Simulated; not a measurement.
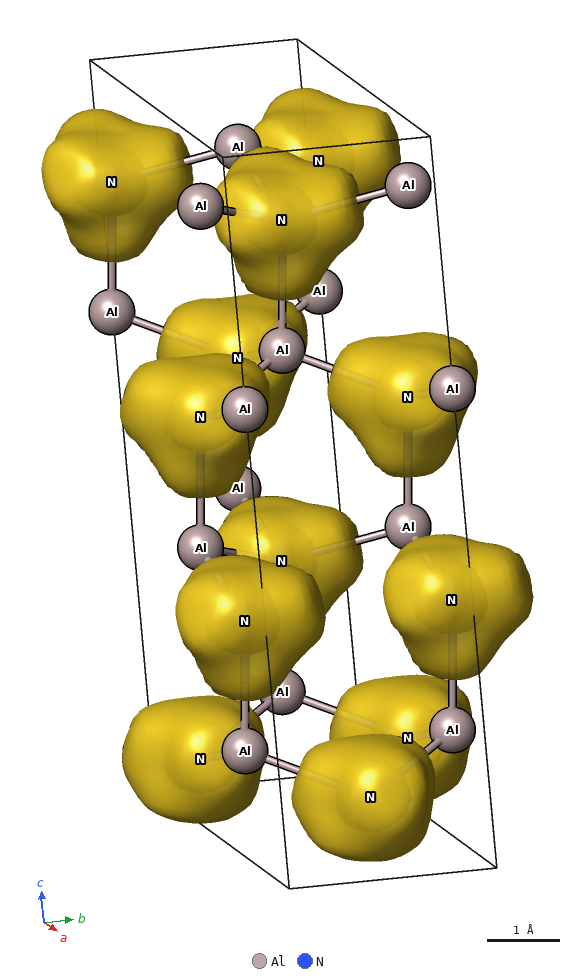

The picture shows: AlN. Isosurface of the electron localisation function at 0.75 (yellow), seen slightly off an axis. Only the valence region is drawn (cores and ρ < 0.01 e/Å³ removed). Sticks mark near contacts.

Space group Cm; not relaxed (largest force 1.4 eV/Å).

Method: DFT r2SCAN, scalar-relativistic, plane waves, PAW.

Core electrons are frozen (PAW), and the valence fields are smoothed inside the atomic spheres.

```cif
data_structure
_symmetry_space_group_name_H-M 'P 1'
_symmetry_Int_Tables_number 1
_cell_length_a 5.3809
_cell_length_b 3.1067
_cell_length_c 10.3139
_cell_angle_alpha 90.000
_cell_angle_beta 105.121
_cell_angle_gamma 90.000
_cell_volume 166.44
loop_
_atom_site_label
_atom_site_type_symbol
_atom_site_fract_x
_atom_site_fract_y
_atom_site_fract_z
_atom_site_occupancy
Al1 Al 0.78563 0.00000 0.90460 1
Al2 Al 0.28563 0.50000 0.90460 1
Al3 Al 0.53563 0.00000 0.40460 1
Al4 Al 0.03563 0.50000 0.40460 1
Al5 Al 0.74396 0.00000 0.15460 1
Al6 Al 0.24396 0.50000 0.15460 1
Al7 Al 0.99396 0.00000 0.65460 1
Al8 Al 0.49396 0.50000 0.65460 1
N1 N 0.38104 0.00000 0.09540 1
N2 N 0.88104 0.50000 0.09540 1
N3 N 0.63104 0.00000 0.59540 1
N4 N 0.13104 0.50000 0.59540 1
N5 N 0.83937 0.00000 0.34540 1
N6 N 0.33937 0.50000 0.34540 1
N7 N 0.08937 0.00000 0.84540 1
N8 N 0.58937 0.50000 0.84540 1
```

### Describe the localisation domains.

The ELF exceeds this value in eight regions on N in which the atom's valence shell and bonds are merged, counted in one cell of 16 atoms. Regions shared between cells count once.

Values along some short contacts:
Al–N (1.89 Å): the ELF peaks at about 0.90 in the valence shell of N, 0.8 Å from its nucleus, and is about 0.85 at the midpoint.

Timing: the r2SCAN single point behind this (8 atoms in its input) took 33 s (wall time) on 2 threads of Arm Neoverse V1, with a peak memory of 0.6 GiB. Launch command: `dft run input.yaml --threads 2 --pin off --max-ram 5120MiB --backend cpu --events-out ev --progress --plain --runs-dir out`. The host was shared with other jobs. The program was a development build.
